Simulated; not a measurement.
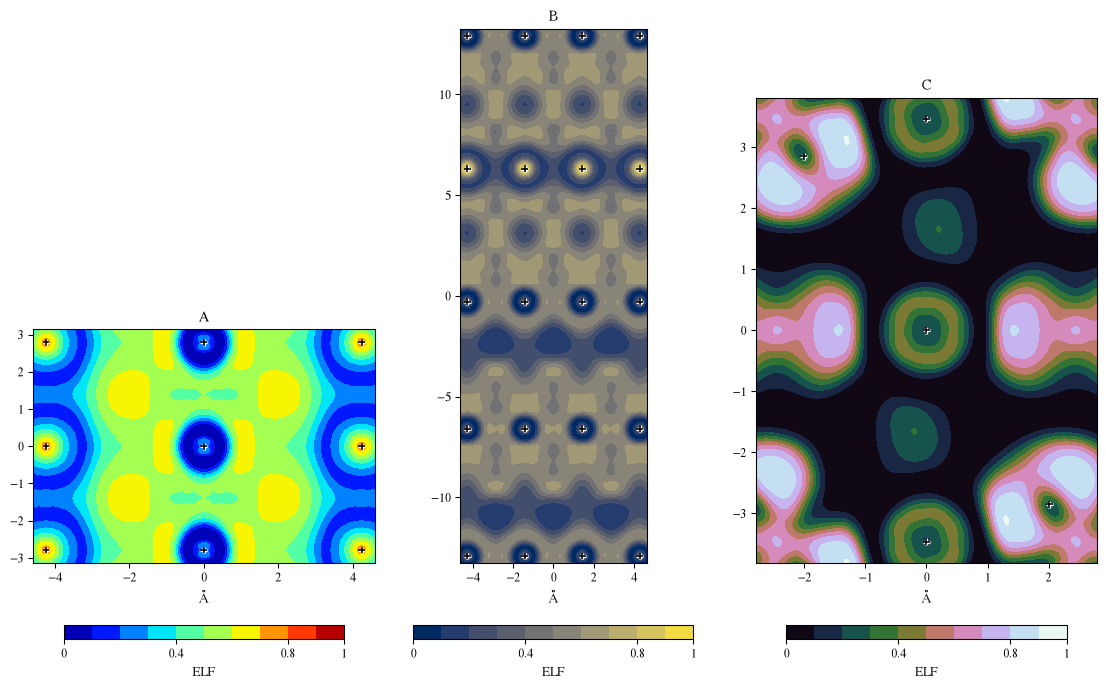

The electron localisation function of 3 systems, each on a plane through atoms (crosses mark nuclei in the plane).

Level of theory: DFT PBE, scalar-relativistic, plane waves, PAW.

System 1: Al₃Cu, the (100) plane of the conventional cell. Space group R-3m; a structure taken from a database or generated by program, which may or may not match a known phase; computed without spin polarisation.

System 2: MgO₂, the (011) plane of the conventional cell. Space group Pa-3; a structure taken from a database or generated by program, which may or may not match a known phase.

System 3: Al₃Ni, the (100) plane of the conventional cell. Space group R-3m; a structure taken from a database or generated by program, which may or may not match a known phase; computed without spin polarisation.

```
Al Ni
1.0
     8.47405    0.00000    0.00000
    -4.23703    7.33875    0.00000
     0.00000    0.00000    2.78620
Al Ni
9 3
Direct
  0.50000 0.50000 0.00000
  0.16667 0.83333 0.33333
  0.83333 0.16667 0.66667
  0.50000 0.00000 0.00000
  0.16667 0.33333 0.33333
  0.83333 0.66667 0.66667
  0.00000 0.50000 0.00000
  0.66667 0.83333 0.33333
  0.33333 0.16667 0.66667
  0.00000 0.00000 0.00000
  0.66667 0.33333 0.33333
  0.33333 0.66667 0.66667
```

Which map belongs to which system?

Panel A is system 3, Al₃Ni: the plane holds Al and Ni. Ni–Ni (2.79 Å): the ELF is about 0.25 at the midpoint; no localised pair shows between them. Panel B is system 1, Al₃Cu: the plane holds Al and Cu. Cu–Cu (2.86 Å): the ELF is about 0.25 at the midpoint (no localised pair shows between them). Panel C is system 2, MgO₂: the plane holds Mg and O. Mg–O (2.11 Å): the ELF peaks at about 0.90 in the valence shell of O, 0.8 Å from its nucleus, and is about 0.40 at the midpoint: a closed-shell, largely ionic contact.

Cost: 3 timed runs behind this (PBE single point; inputs of 4 to 12 atoms) took 97 s to 5.4 min of wall time each, on one thread of Intel Xeon at 2.5 GHz (Skylake/Cascade Lake). Launch command: `dft run input.yaml --threads 1 --pin off --max-ram 2560MiB --backend cpu --events-out ev --progress --plain --runs-dir out`. The hosts were shared, so the times are rough. The program was a development build.
